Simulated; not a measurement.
**Run report: Ga16TeO23, geometry relaxation (part 1 of 4)**

The run: geometry relaxation of Ga16TeO23 (defect cell, 40 atoms in the cell). Method and program: DFT, PBE, plane-wave PAW, default files, scalar-relativistic, no spin polarisation.

The structure derives from an entry of the Crystallography Open Database. It belongs to a series of runs on one base structure; here: Te on a O site, charge +0, ions relaxed. Figures and captions count atoms from 1; the log counts them from 0 in places.

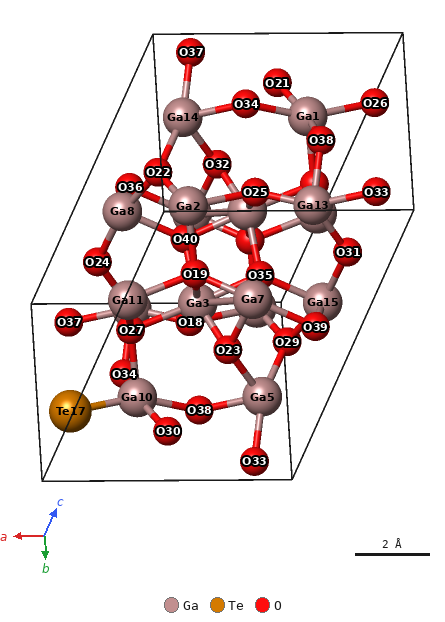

**Figure 1.** The starting structure (ball-and-stick view of the reduced cell, seen at an oblique angle; atoms are numbered from 1 in the order of the input).

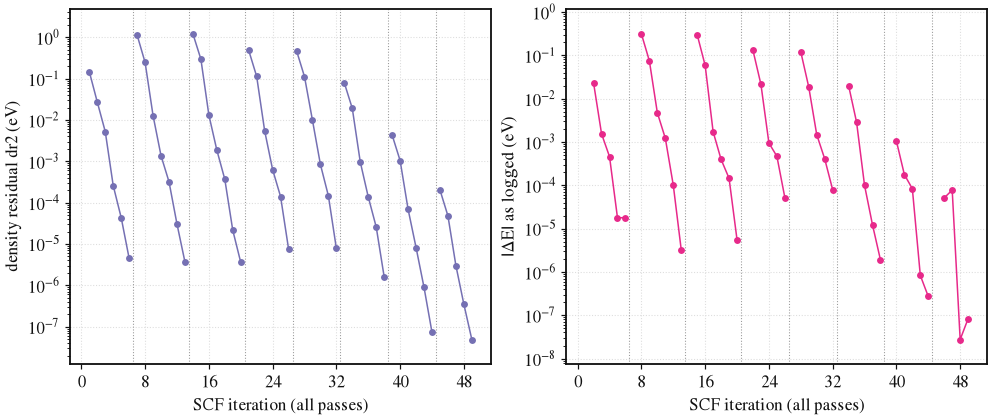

**Figure 2.** Convergence of the self-consistent field: density residual dr2 and size of the energy change against the SCF iteration. The dotted lines part the SCF passes of the relaxation: geometry steps, rejected trials and re-solves on a re-selected basis. The 8 passes take 5 to 7 iterations each, 49 in all.

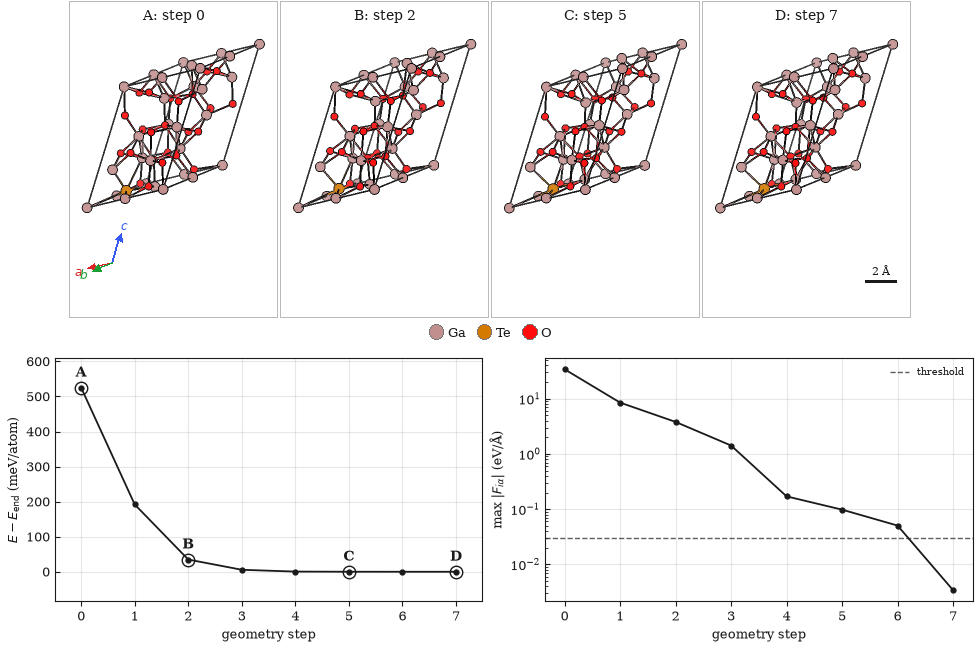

**Figure 3.** Frames of the relaxation (ball-and-stick view of the reduced cell (origin shifted), seen at an oblique angle) above the curves, on which the letters mark them (the first geometry is step 0 here and step 1 in the log).

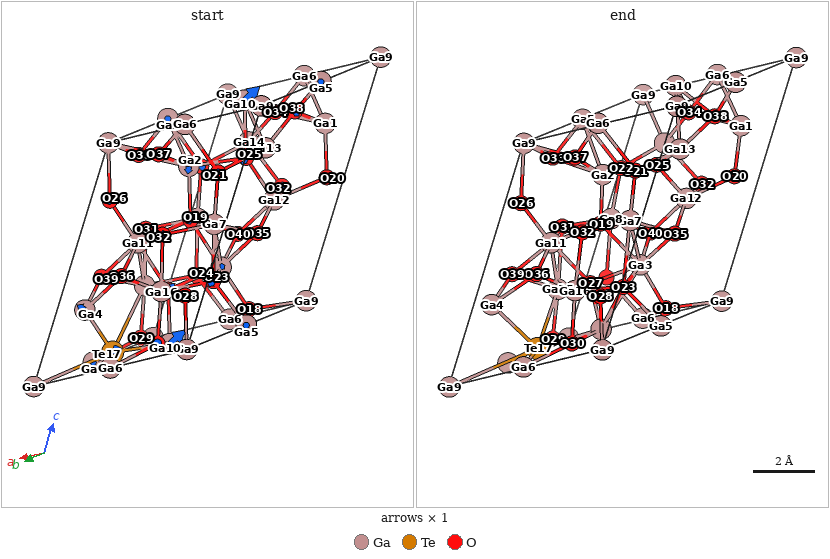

**Figure 4.** Before (left) and after (right) the relaxation, at one scale (ball-and-stick view of the reduced cell (origin shifted), seen at an oblique angle). The blue arrows give the displacements, at true length. The atom that moves furthest is Ga10 (0.73 Å). Largest moves by element: Ga 0.73 Å, Te 0.43 Å, O 0.32 Å. The lattice vectors keep their values. Among the contacts that change: Ga10–O23 2.958 → 2.097 Å, Ga10–O25 1.934 → 2.694 Å, Ga5–Te17 1.748 → 2.281 Å, Ga3–Ga10 3.036 → 2.505 Å. New near contacts form: Ga10–O23 (2.96 → 2.10 Å). Near contacts open: Ga10–O25 (1.93 → 2.69 Å). Among the angles that change: O27–Ga10–O38 111.8° → 144.6°, Te17–Ga10–O38 158.5° → 126.9°, Ga5–O38–Ga10 127.7° → 100.4°. After 7 geometry steps the energy has fallen by 525 meV per atom. The largest force component goes from 34 to 0.0034 eV/Å. (Atoms are counted from 1 in the order of the input.)

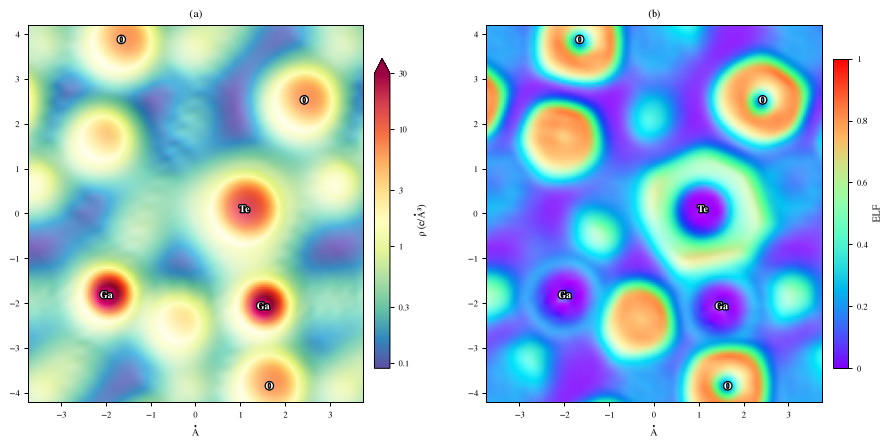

**Figure 5.** (a) valence electron density; (b) electron localisation function on the (001) plane of the calculation cell. Atoms in the plane: Ga, Te and O. Ga–O (1.79 Å): the density is about 0.93 e/Å³ at the midpoint; the ELF is about 0.40 at the midpoint. Ga–Te (2.21 Å): ρ is about 0.87 e/Å³ halfway; the ELF peaks at about 0.65 between the atoms. Ga–O (1.79 Å): ρ at the midpoint is about 0.93 e/Å³; the ELF is about 0.40 at the midpoint. Away from the nuclei the density in this plane falls to 0.09 e/Å³ at its lowest. The plotted fields are those of the smooth pseudo-waves, so they aren't physical inside the PAW spheres.

The input and output of the run follow.

### The input
```yaml
crystal:
  lattice:
    - [0.0, 4.732, 4.855]
    - [6.942, 0.0, 4.855]
    - [6.942, 4.732, 0.0]
  atoms:
    - { symbol: Ga, position: [0.338885, 0.701765, 0.411155] }
    - { symbol: Ga, position: [0.838885, 0.201765, 0.911155] }
    - { symbol: Ga, position: [0.548195, 0.411155, 0.201765] }
    - { symbol: Ga, position: [0.048195, 0.911155, 0.701765] }
    - { symbol: Ga, position: [0.161155, 0.298195, 0.588885] }
    - { symbol: Ga, position: [0.661155, 0.798195, 0.088885] }
    - { symbol: Ga, position: [0.451765, 0.088885, 0.298195] }
    - { symbol: Ga, position: [0.951765, 0.588885, 0.798195] }
    - { symbol: Ga, position: [0.161115, 0.798235, 0.088845] }
    - { symbol: Ga, position: [0.661115, 0.298235, 0.588845] }
    - { symbol: Ga, position: [0.951805, 0.088845, 0.298235] }
    - { symbol: Ga, position: [0.451805, 0.588845, 0.798235] }
    - { symbol: Ga, position: [0.338845, 0.201805, 0.911115] }
    - { symbol: Ga, position: [0.838845, 0.701805, 0.411115] }
    - { symbol: Ga, position: [0.048235, 0.411115, 0.201805] }
    - { symbol: Ga, position: [0.548235, 0.911115, 0.701805] }
    - { symbol: Te, position: [0.95163, 0.16957, 0.68231] }
    - { symbol: O, position: [0.45163, 0.66957, 0.18231] }
    - { symbol: O, position: [0.69649, 0.18231, 0.16957] }
    - { symbol: O, position: [0.19649, 0.68231, 0.66957] }
    - { symbol: O, position: [0.43231, 0.94649, 0.20163] }
    - { symbol: O, position: [0.93231, 0.44649, 0.70163] }
    - { symbol: O, position: [0.41957, 0.20163, 0.44649] }
    - { symbol: O, position: [0.91957, 0.70163, 0.94649] }
    - { symbol: O, position: [0.54837, 0.33043, 0.81769] }
    - { symbol: O, position: [0.04837, 0.83043, 0.31769] }
    - { symbol: O, position: [0.80351, 0.31769, 0.33043] }
    - { symbol: O, position: [0.30351, 0.81769, 0.83043] }
    - { symbol: O, position: [0.06769, 0.55351, 0.29837] }
    - { symbol: O, position: [0.56769, 0.05351, 0.79837] }
    - { symbol: O, position: [0.08043, 0.29837, 0.05351] }
    - { symbol: O, position: [0.58043, 0.79837, 0.55351] }
    - { symbol: O, position: [0.145865, 0.104135, 0.895865] }
    - { symbol: O, position: [0.645865, 0.604135, 0.395865] }
    - { symbol: O, position: [0.354135, 0.395865, 0.104135] }
    - { symbol: O, position: [0.854135, 0.895865, 0.604135] }
    - { symbol: O, position: [0.854135, 0.895865, 0.104135] }
    - { symbol: O, position: [0.354135, 0.395865, 0.604135] }
    - { symbol: O, position: [0.145865, 0.104135, 0.395865] }
    - { symbol: O, position: [0.645865, 0.604135, 0.895865] }
kpoints:
  mp_grid: { grid: [3, 3, 3] }
scf:
  occupations: { method: fermi_dirac, width: 0.01 }
hamiltonian:
  xc: pbe
  pseudopotentials: { kind: paw }
output:
  forces: true
  stress: true
  populations: true
  efg:
    quadrupole_moments_barn: { Ga: 0.107, O: -0.02558 }
    contact_densities: true
  write_density: true
  write_potential: true
  elf: true
  volumetric_format: npy
relax:
  f_tol: 0.03
  max_steps: 40
```

Launched with:
```bash
dft run input.yaml --threads 1 --pin off --max-ram 3072MiB --backend cpu --events-out ev --progress --plain --runs-dir out
```

### Output
```
Warning: output.stress: scf.convergence.dr2_threshold = 1e-7 eV (the SCF's general default) is looser than the 4e-9 eV advised for a printed stress (1e-10 eV for each atom of the cell: 40). What an SCF threshold leaves in a stress goes as its square root, and in the free energy as the threshold itself, and one threshold admits the most on a small cell: of the crystals measured, under no hybrid functional and no lock of the moments, on runs that ended without the residual-converged pass, on stresses that held no estimate of that error, the worst erred by over 100 MPa in a component at 1e-7 eV an atom and by under 5 at 1e-10. Every solve of this run answers to scf.convergence.dr2_threshold, and the tensor of one is reported: a single SCF on the reported geometry and on this run's grids (its basis.xc_grid and basis.ecutrho_ratio typed), with scf.convergence.dr2_threshold at 4e-9 eV or tighter, prints it and tightens no other solve. Else set scf.convergence.dr2_threshold to 4e-9 eV or tighter. The threshold is an SCF's pass mark: one that does not reach it within its budget of iterations ends unconverged, or closes short of it on a stop that the run arms, and scf.convergence.dr2_threshold's page says what that costs each kind of run
Te: output.efg is read without spin–orbit coupling, which moves field gradients at and beside such atoms by some per cent and up to a factor of two; PAW files take it under magnetization.noncollinear and magnetization.spin_orbit
Engine: dft, x86_64-unknown-linux-gnu
Pseudopotentials: kind: paw
Pseudopotential: Ga, paw, valence charge 13, recommended cutoff 420 eV (normal), Ga.paw
Pseudopotential: Te, paw, valence charge 16, recommended cutoff 420 eV (normal), Te.paw
Pseudopotential: O, paw, valence charge 6, recommended cutoff 420 eV (normal), O.paw
Functional definition: PBE
  parameter kappa = 0.804
  parameter beta = 0.06672455060314922
  exchange = pbe_x(kappa = kappa, mu = beta*pi^2/3)
  correlation = pbe_c(beta = beta)
Crystal: 40 atoms, lattice volume = 318.969 Å³
Basis set: ecut = 420 eV, 6237 PW (Γ), exchange–correlation on 96×120×120 points (8 copies of the dense FFT grid, shifted against one another)
Bands: 221, of which v1, the nominal top of the filled ones, is band 181 counted from 1 (180 counted from 0)
Symmetry: 1 space group operations
Space group: P1 (ITA 1), of the structure as read, at distance tolerance 6.8e-5 Å
k-points: 14 of 27 (time reversal used)
Non-local potential: Ga, projectors of the file, l = 0: 2, l = 1: 2, l = 2: 3, l = 3: 1
Non-local potential: Te, projectors of the file, l = 0: 2, l = 1: 2, l = 2: 2, l = 3: 2
Non-local potential: O, projectors of the file, l = 0: 2, l = 1: 2, l = 2: 1
PAW form: soft (Blöchl's): semilocal exchange-correlation on the pseudo side does not see the compensation charge
PAW one-centre angular grid: Ga, 590 points (default); XC on 64 Gauss nodes
PAW one-centre angular grid: Te, 590 points (default); XC on 64 Gauss nodes
PAW one-centre angular grid: O, 110 points (default); XC on 64 Gauss nodes
Initial density: superposition of atomic densities (neutral atoms: chi_scale 0, normalization atom), corrected by the library's trained network
Initial wavefunctions: pseudopotential atomic-orbital guess
Functional: x = pbe(κ = 0.804, μ = 0.2195149727645171), c = pbe(β = 0.06672455060314922)
SCF iter   1: F=—  HF=-80521.170870 eV  |F-HF|=—  |Δ(HF+E_count)|=         —  Δρ=6.88e-3  dr2=1.47e-1  ethr=1.77e-3  ⟨swp⟩=6.0  Hψ=12911  notcnv=0  defer=69
preconditioner: auto → Resta (q_TF=auto, 2.786 Å⁻¹)  ε∞=4.8  [insulator: Δε(μ)=2.534 eV  Ē_g=20.170 eV  σ=0.010 eV  W_gap=1.00  n_scr=110 (ndim 8)  ℏωp=39.6 eV  f_vac=0.000  D(μ)=0.00/eV (n_scr^D=0)  ε∞_Penn≈4.8]
SCF iter   2: F=—  HF=-80521.147938 eV  |F-HF|=—  |Δ(HF+E_count)|=   2.29e-2  Δρ=3.36e-3  dr2=2.71e-2  ethr=4.07e-5  ⟨swp⟩=2.0  Hψ=6193  notcnv=0  defer=471
SCF iter   3: F=—  HF=-80521.146395 eV  |F-HF|=—  |Δ(HF+E_count)|=   1.54e-3  Δρ=1.21e-3  dr2=5.23e-3  ethr=7.48e-6  ⟨swp⟩=2.6  Hψ=5259  notcnv=0  defer=471
SCF iter   4: F=—  HF=-80521.145937 eV  |F-HF|=—  |Δ(HF+E_count)|=   4.58e-4  Δρ=3.38e-4  dr2=2.57e-4  ethr=1.44e-6  ⟨swp⟩=2.0  Hψ=4854  notcnv=0  defer=471
SCF iter   5: F=—  HF=-80521.145954 eV  |F-HF|=—  |Δ(HF+E_count)|=   1.77e-5  Δρ=1.37e-4  dr2=4.33e-5  ethr=7.10e-8  ⟨swp⟩=2.0  Hψ=5350  notcnv=0  defer=471
SCF iter   6: F=-80521.145935 eV  HF=-80521.145937 eV  |F-HF|=1.75e-6  |Δ(HF+E_count)|=   1.79e-5  Δρ=4.06e-5  dr2=4.46e-6  ethr=6.22e-9  ⟨swp⟩=11.1  Hψ=30983  notcnv=0
SCF 1 converged in 6 iterations: F = -80521.145935 eV  dr2 = 4.46e-6
  greatest PAW one-centre occupation: 1.005 electrons in one spin orbital (limit 2), on the Te atom at site 16 (counted from 0), in its partial waves of l = 2
relax step   1: F+E_penalty+E_count = -80521.14593479 eV  Δ(F+E_penalty+E_count) = +0.000e0 eV  max|allowed force component| = 3.417e1 eV/Å  Δτ_max = 0.0000 Å  (6 SCF iters, dr2 threshold 2.25e-5 eV, accepted)
Initial density: handed on by an earlier stage of this run
Initial wavefunctions: those handed on with the density
iter 1 solved again at ethr=3.08e-4 eV; its pass at ethr=3.10e-3 eV (dr2=1.11e0 eV) is discarded
SCF iter   1: F=—  HF=-80534.859064 eV  |F-HF|=—  |Δ(HF+E_count)|=         —  Δρ=2.63e-2  dr2=1.13e0  ethr=3.08e-4  ⟨swp⟩=1.0  Hψ=11903  notcnv=0  defer=469
preconditioner: auto → Resta (q_TF=auto, 2.786 Å⁻¹)  ε∞=4.8  [insulator: Δε(μ)=2.056 eV  Ē_g=20.219 eV  σ=0.010 eV  W_gap=1.00  n_scr=110 (ndim 8)  ℏωp=39.6 eV  f_vac=0.000  D(μ)=0.00/eV (n_scr^D=0)  ε∞_Penn≈4.8]
SCF iter   2: F=—  HF=-80534.546746 eV  |F-HF|=—  |Δ(HF+E_count)|=   3.12e-1  Δρ=1.24e-2  dr2=2.46e-1  ethr=3.08e-4  ⟨swp⟩=2.2  Hψ=5253  notcnv=0  defer=469
SCF iter   3: F=—  HF=-80534.472308 eV  |F-HF|=—  |Δ(HF+E_count)|=   7.44e-2  Δρ=2.39e-3  dr2=1.27e-2  ethr=6.79e-5  ⟨swp⟩=3.1  Hψ=5625  notcnv=0  defer=471
SCF iter   4: F=—  HF=-80534.467586 eV  |F-HF|=—  |Δ(HF+E_count)|=   4.72e-3  Δρ=8.16e-4  dr2=1.36e-3  ethr=3.51e-6  ⟨swp⟩=2.1  Hψ=5501  notcnv=0  defer=471
SCF iter   5: F=—  HF=-80534.468802 eV  |F-HF|=—  |Δ(HF+E_count)|=   1.22e-3  Δρ=3.31e-4  dr2=3.19e-4  ethr=3.77e-7  ⟨swp⟩=2.0  Hψ=5176  notcnv=0  defer=471
SCF iter   6: F=—  HF=-80534.468701 eV  |F-HF|=—  |Δ(HF+E_count)|=   1.01e-4  Δρ=1.21e-4  dr2=3.04e-5  ethr=8.80e-8  ⟨swp⟩=2.0  Hψ=5157  notcnv=0  defer=471
SCF iter   7: F=-80534.468697 eV  HF=-80534.468698 eV  |F-HF|=3.70e-7  |Δ(HF+E_count)|=   3.23e-6  Δρ=3.26e-5  dr2=3.67e-6  ethr=8.41e-9  ⟨swp⟩=11.0  Hψ=27685  notcnv=0
SCF 2 converged in 7 iterations: F = -80534.468697 eV  dr2 = 3.67e-6
[... from here on the iterations of each SCF are left out, up to the last one ...]
relax step   2: F+E_penalty+E_count = -80534.46869744 eV  Δ(F+E_penalty+E_count) = -1.332e1 eV  max|allowed force component| = 8.514e0 eV/Å  Δτ_max = 0.1949 Å  (7 SCF iters, dr2 threshold 1.00e-4 eV, accepted)
[... from here on the SCF iterations and repeated set-up lines of each step are left out, up to the last step ...]
SCF 3 converged in 7 iterations: F = -80540.754288 eV  dr2 = 3.60e-6
relax step   3: F+E_penalty+E_count = -80540.75428838 eV  Δ(F+E_penalty+E_count) = -6.286e0 eV  max|allowed force component| = 3.804e0 eV/Å  Δτ_max = 0.2000 Å  (7 SCF iters, dr2 threshold 1.00e-4 eV, accepted)
SCF 4 converged in 6 iterations: F = -80541.920658 eV  dr2 = 7.64e-6
relax step   4: F+E_penalty+E_count = -80541.92065786 eV  Δ(F+E_penalty+E_count) = -1.166e0 eV  max|allowed force component| = 1.421e0 eV/Å  Δτ_max = 0.2000 Å  (6 SCF iters, dr2 threshold 1.00e-4 eV, accepted)
SCF 5 converged in 6 iterations: F = -80542.128237 eV  dr2 = 7.82e-6
relax step   5: F+E_penalty+E_count = -80542.12823680 eV  Δ(F+E_penalty+E_count) = -2.076e-1 eV  max|allowed force component| = 1.705e-1 eV/Å  Δτ_max = 0.2000 Å  (6 SCF iters, dr2 threshold 1.00e-4 eV, accepted)
SCF 6 converged in 6 iterations: F = -80542.145467 eV  dr2 = 1.60e-6
relax step   6: F+E_penalty+E_count = -80542.14546656 eV  Δ(F+E_penalty+E_count) = -1.723e-2 eV  max|allowed force component| = 9.801e-2 eV/Å  Δτ_max = 0.0497 Å  (6 SCF iters, dr2 threshold 1.82e-6 eV, accepted)
SCF 7 converged in 6 iterations: F = -80542.147913 eV  dr2 = 7.29e-8
relax step   7: F+E_penalty+E_count = -80542.14791275 eV  Δ(F+E_penalty+E_count) = -2.446e-3 eV  max|allowed force component| = 5.047e-2 eV/Å  Δτ_max = 0.0127 Å  (6 SCF iters, accepted)
SCF iter   1: F=—  HF=-80542.148056 eV  |F-HF|=—  |Δ(HF+E_count)|=         —  Δρ=4.17e-4  dr2=2.03e-4  ethr=5.38e-7  ⟨swp⟩=2.0  Hψ=6228  notcnv=0  defer=478
preconditioner: auto → Resta (q_TF=auto, 2.786 Å⁻¹)  ε∞=4.9  [insulator: Δε(μ)=2.332 eV  Ē_g=20.157 eV  σ=0.010 eV  W_gap=1.00  n_scr=110 (ndim 8)  ℏωp=39.6 eV  f_vac=0.000  D(μ)=0.00/eV (n_scr^D=0)  ε∞_Penn≈4.9]
SCF iter   2: F=—  HF=-80542.148005 eV  |F-HF|=—  |Δ(HF+E_count)|=   5.12e-5  Δρ=2.06e-4  dr2=4.79e-5  ethr=5.62e-8  ⟨swp⟩=2.9  Hψ=5965  notcnv=0  defer=478
SCF iter   3: F=—  HF=-80542.148082 eV  |F-HF|=—  |Δ(HF+E_count)|=   7.75e-5  Δρ=3.53e-5  dr2=3.00e-6  ethr=1.32e-8  ⟨swp⟩=2.1  Hψ=4785  notcnv=0  defer=478
SCF iter   4: F=—  HF=-80542.148082 eV  |F-HF|=—  |Δ(HF+E_count)|=   2.75e-8  Δρ=1.25e-5  dr2=3.48e-7  ethr=8.30e-10  ⟨swp⟩=2.0  Hψ=5010  notcnv=0  defer=478
SCF iter   5: F=-80542.148082 eV  HF=-80542.148082 eV  |F-HF|=5.52e-8  |Δ(HF+E_count)|=   8.36e-8  Δρ=4.52e-6  dr2=4.87e-8  ethr=2.76e-11  ⟨swp⟩=8.2  Hψ=20437  notcnv=0
SCF 8 converged in 5 iterations: F = -80542.148082 eV  dr2 = 4.87e-8
```

Run time: the run behind this (40 atoms in its input) took 17 min of wall time on one thread of Intel Xeon Platinum 8488C (Sapphire Rapids). The host was shared, so the time is rough. The program was a development build.
